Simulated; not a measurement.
System: WO₃, space group Pm-3m (No. 221).

The given structure:
```xyz
4
Lattice="3.7844 0.0000 0.0000 0.0000 3.7844 0.0000 0.0000 0.0000 3.7844" Properties=species:S:1:pos:R:3 pbc="T T T"
W     0.0000    0.0000    0.0000
O     0.0000    0.0000    1.8922
O     0.0000    1.8922    0.0000
O     1.8922    0.0000    0.0000
```

Computed with an electronic-structure code: infrared-active and silent optical phonons at the zone centre of an insulator with atoms at rest in the given cell, intensity summed over the level, zero macroscopic field, imaginary frequencies are negative; PAW. Level: PBEsol, no spin polarisation.

| setting | value |
| --- | --- |
| wave cutoff | 420 eV |
| k mesh | 10×10×10 |
| occupations | fixed |
| pressure | 3 GPa |

Describe the result: the infrared spectrum of the zone-centre phonons.

Three modes are imaginary, the softest at 263.5i cm⁻¹, so the structure is dynamically unstable. The strongest infrared line is at 590.7 cm⁻¹, the only infrared-active level among the modes of real frequency.

```tsv
frequency (cm⁻¹)	degeneracy	infrared ((D/Å)²/amu)
-263.5	3	325
217.6	3	0
590.7	3	172
```

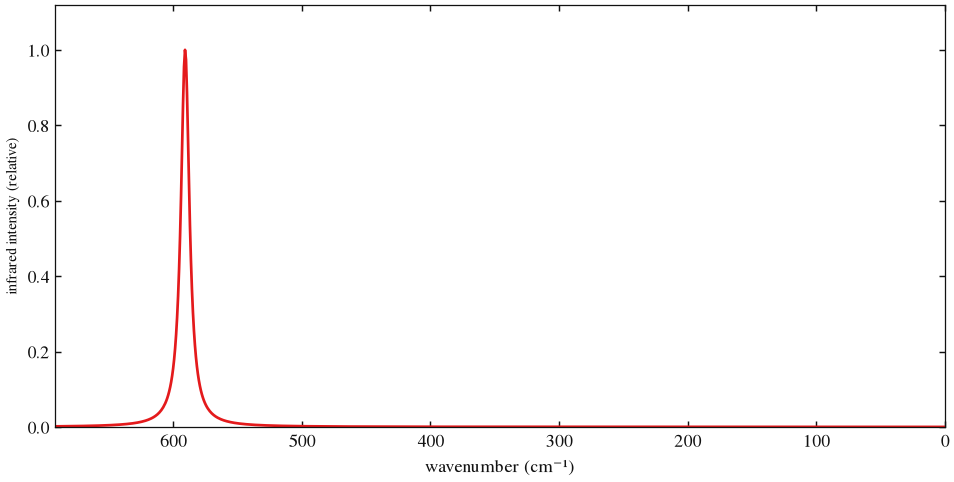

Lines are broadened by Lorentzians of 8 cm⁻¹ full width; the spectrum is scaled to its strongest line. These are zero-field (TO) frequencies; inactive modes don't show. Modes with imaginary frequency are left out of the spectrum.

Note: a crossing between the sampled k points may be missed; response not fully shown to be converged on the k mesh.

Time and hardware: the PBEsol phonon run behind this took 2.8 min on one thread of AMD EPYC 7R43 (Zen 3), with a peak memory of 1.4 GiB. Command: `dft run input.yaml --threads 1 --pin off --max-ram 3072MiB --backend cpu --events-out ev --progress --plain --runs-dir out`. The host was shared, so the time is rough. The program was a development build.
